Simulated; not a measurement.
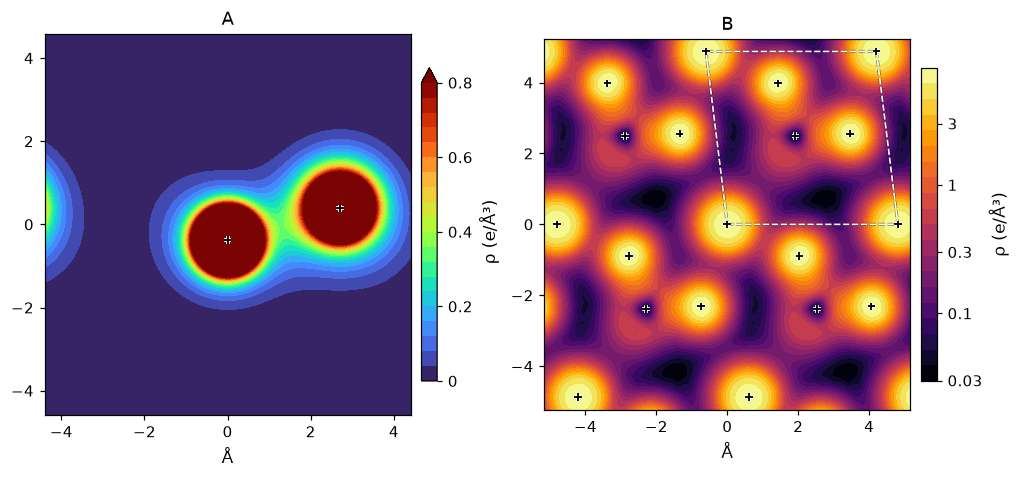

The valence charge density (pseudo) of 2 systems, each on a plane through atoms (crosses mark nuclei in the plane).

Theory: DFT PBE, scalar-relativistic, plane waves, PAW.

System 1: InSb (slab), the (110) plane of the calculation cell, a cut from vacuum to vacuum. 

```
In Sb
1.0
     4.67663    0.00000    0.00000
    -2.33831    4.05008    0.00000
     0.00000    0.00000   24.96222
In Sb
1 1
Direct
  0.33333 0.66667 0.35685
  0.66667 0.33333 0.38752
```

System 2: BiPO₄, the (010) plane of the conventional cell. Space group P2₁/m; started from the database_11 prototype, which need not be the ambient phase.

```cif
data_structure
_symmetry_space_group_name_H-M 'P 1'
_symmetry_Int_Tables_number 1
_cell_length_a 4.8082
_cell_length_b 7.2326
_cell_length_c 4.9139
_cell_angle_alpha 90.000
_cell_angle_beta 97.050
_cell_angle_gamma 90.000
_cell_volume 169.59
loop_
_atom_site_label
_atom_site_type_symbol
_atom_site_fract_x
_atom_site_fract_y
_atom_site_fract_z
_atom_site_occupancy
Bi1 Bi 0.14877 0.75000 0.14586 1
Bi2 Bi 0.85123 0.25000 0.85414 1
P1 P 0.31438 0.25000 0.36511 1
P2 P 0.68562 0.75000 0.63489 1
O1 O 0.25064 0.25000 0.66951 1
O2 O 0.74936 0.75000 0.33049 1
O3 O 0.36289 0.75000 0.62045 1
O4 O 0.63711 0.25000 0.37955 1
O5 O 0.17749 0.41837 0.20094 1
O6 O 0.82251 0.91837 0.79906 1
O7 O 0.82251 0.58163 0.79906 1
O8 O 0.17749 0.08163 0.20094 1
```

Match each panel to its system.

Answer. Panel A is system 1, InSb: the plane holds In and Sb. In–Sb (2.81 Å): ρ is about 0.36 e/Å³ halfway. Panel B is system 2, BiPO₄: the plane holds Bi, P and O. P–O (1.56 Å): ρ is about 1.7 e/Å³ halfway.

Of two timed runs behind this (PBE cell relaxation; inputs of 2 to 12 atoms), the shorter needed 5.6 s of wall time and the longer 2.4 min, on 1 to 4 threads of Arm Neoverse V1 or Arm Neoverse V2. Launch command of the longer: `dft run input.yaml --threads 1 --pin off --max-ram 2560MiB --backend cpu --events-out ev --progress --plain --runs-dir out`. The hosts were shared with other jobs. The program was a development build.
